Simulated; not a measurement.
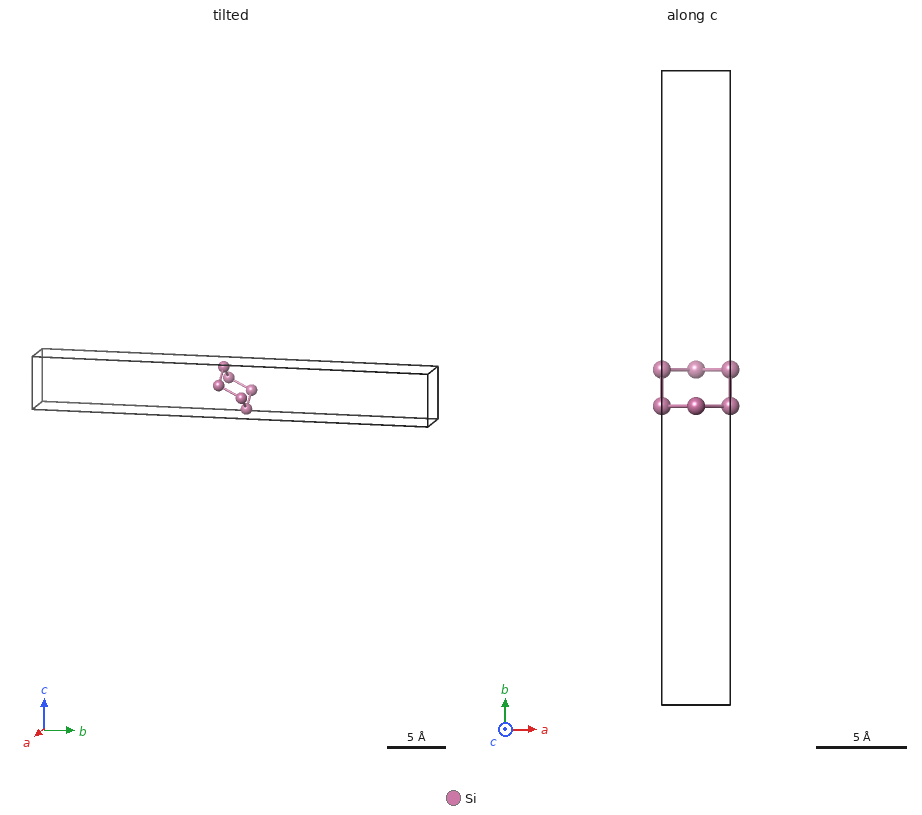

We look at a ball-and-stick model of the crystal slightly off an axis and along the c axis. The parallelepiped is the simulation cell. Cell: a = 3.847 Å, b = 35.636 Å, c = 4.706 Å, α = 90.00°, β = 90.00°, γ = 90.00°.

Describe the arrangement of the atoms.

The element is silicon. The cell holds four atoms. The neighbours of Si are three Si in a trigonal pyramidal arrangement at about 2.3 Å. The contacts within bonding distance build Si layers parallel to (010).

Provenance: a structure listed in the Materials Project, with elements exchanged, so it need not be a known form of the compound. The geometry comes from a coarse first relaxation with DFT r2SCAN, scalar-relativistic, plane waves, PAW.

Cost: the r2SCAN cell relaxation behind this (4 atoms in its input) took 72 s of wall time on one thread of Intel Xeon 6975P-C (Granite Rapids), with a peak memory of 2 GiB. The host was shared with other jobs. The program was a development build.
